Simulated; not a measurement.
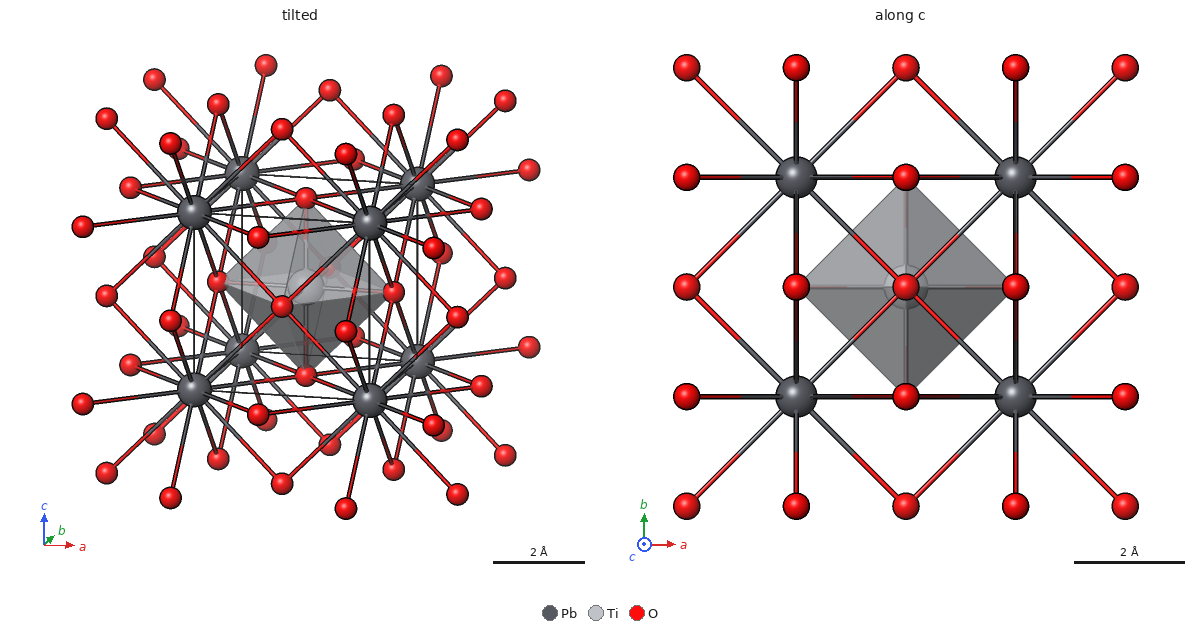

Polyhedral drawing of the structure, looking slightly off an axis and along the c axis. Lines trace the edges of the conventional unit cell. A few atoms beyond the faces are included. Cell: a = 4.015 Å, b = 4.015 Å, c = 4.015 Å, α = 90.00°, β = 90.00°, γ = 90.00°.

Describe the crystal.

The compound is TiPbO3. It is primitive cubic, space group Pm-3m (No. 221). Its structure type: cubic perovskite. Cell content 1 Ti, 1 Pb, 3 O; Z = 1. The polyhedra are TiO6 octahedra; they share corners. Pb is surrounded by twelve O in a cuboctahedral arrangement at about 2.8 Å. Each Ti atom is coordinated by six O in an octahedral arrangement at about 2.0 Å. The neighbours of O are four Pb and two Ti in a distorted octahedral arrangement (about 2.8 Å to Pb, 2.0 Å to Ti). The bonds build a three-dimensional framework.

Where the cell comes from: a measured structure from the Crystallography Open Database, scaled to 103.2 % of the listed volume. No relaxation was applied. A calculation with the program used it as input.

At this level of theory the cell isn't at rest (stretched, at -8 GPa), so its distances can differ from those at equilibrium, the more so the softer the solid.

The run behind this (10 atoms in its input) took 1.7 min of wall time on one thread (processor not recorded). The program was a development build.
